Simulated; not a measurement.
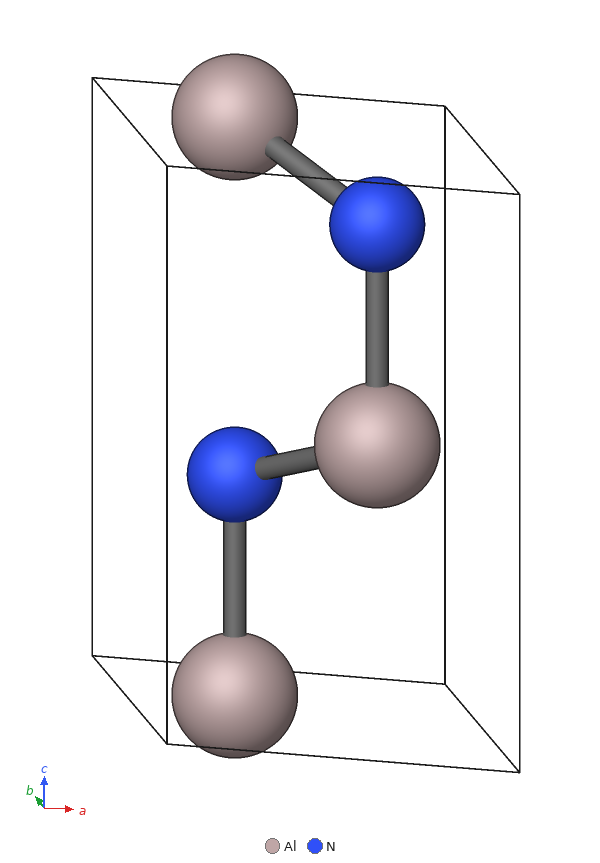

A ball-and-stick picture of a crystal structure, seen slightly off an axis. The conventional unit cell is drawn as a box. Cell: a = 3.13 Å, b = 3.13 Å, c = 5.02 Å, α = 90.00°, β = 90.00°, γ = 120.00°.

The model was built from a structure as deposited in the Crystallography Open Database. Earlier steps of the study may have refined or changed the cell and positions. It went into a calculation with the program.

Question: What structure is drawn here?

Answer: Formula: AlN. Space group: P6_3mc (No. 186). Lattice: primitive hexagonal. The prototype is wurtzite. Atoms per cell: 4 (2 Al, 2 N). The Al atoms are each bonded to four N in a tetrahedral arrangement at about 1.9 Å. Each N has four Al in a tetrahedral arrangement at about 1.9 Å. The bonds build a three-dimensional framework.

Results below were computed with DFT PBE, scalar-relativistic, plane waves, PAW; the settings were a cutoff energy of 420 eV, Brillouin-zone sampling on a 12×12×6 mesh, Gaussian smearing of 0.02 eV, no spin polarisation.

Question: Does it come out as a metal, or with a gap?

Answer: An insulator at this level, with a gap of 4.03 eV, direct.

Question: How are the electrons shared out in a Bader analysis?

Answer: Al +2.43 e; N -2.43 e.

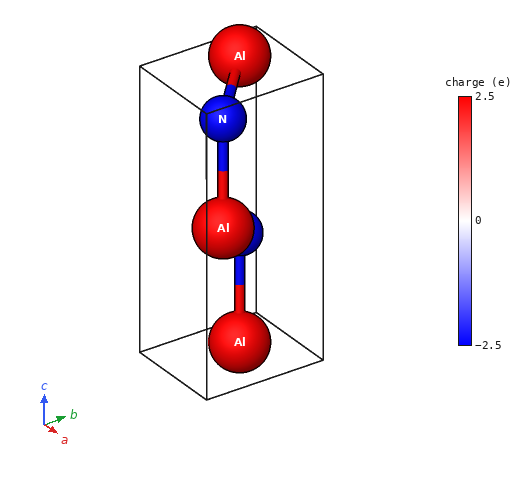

The atoms coloured by those charges. The run's cell of 4 atoms is drawn, so axes and origin can differ from the first picture.

Question: Is the structure in equilibrium?

Answer: Yes. All forces vanish to within 0.01 eV/Å. The pressure is 0.0 GPa, close to zero.

A run of the PBE single point behind this (4 atoms in its input) took 46 s of wall time on one thread of Arm Neoverse V2. The command was `dft run input.yaml --threads 1 --pin off --max-ram 2560MiB --backend cpu --events-out ev --progress --plain --runs-dir out`. The host was shared with other jobs. The program was a development build.
